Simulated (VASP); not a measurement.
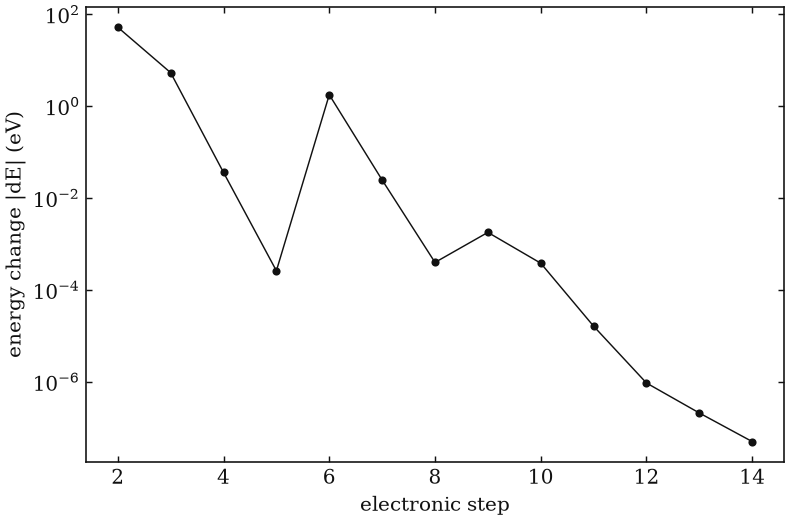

The plot shows the electronic steps of a calculation: energy change |dE|.

Li2O (3 atoms in the cell), run with VASP.

INCAR
```
EDIFF = 1.00e-07
GGA = PE
PREC = Accurate
IBRION = -1
ISIF = 2
NBANDS = 13
NELM = 120
NSW = 0
LASPH = .TRUE.
LCHARG = .FALSE.
LWAVE = .FALSE.
LREAL = .FALSE.
ISMEAR = -4
SIGMA = 0.005
ENCUT = 450
```

KPOINTS
```
KPOINTS created by Atomic Simulation Environment
0
Gamma
10 10 10
0 0 0
```

POSCAR
```
Li O
 1.0000000000000000
     0.0000000000000000    2.2863690217432397    2.2863690217432397
     2.2863690217432397    0.0000000000000000    2.2863690217432397
     2.2863690217432397    2.2863690217432397    0.0000000000000000
 Li  O
   2   1
Cartesian
  1.1431845108716199  1.1431845108716199  1.1431845108716199
  3.4295535326148601  3.4295535326148601  3.4295535326148601
  0.0000000000000000  0.0000000000000000  0.0000000000000000
```

Q: Was self-consistency reached?

A: The run converged; it took 14 steps. The energy change falls unevenly and jumps up by a factor of two or more twice on the way down, most sharply at step 6 (by about 4 orders of magnitude). The jump at step 6 comes where the charge density, held fixed for the first 5 steps, starts to be updated.

Q: Read the energy change at the first and at the last step drawn.

A: It starts near 50 and ends near 5 × 10⁻⁸ eV.

The VASP run behind this (3 atoms in its input) needed 9.6 s (wall time) on one MPI rank of Intel Xeon Platinum 8488C. Launch command: `mpirun -np 1 vasp_std`. The host was shared with other jobs.
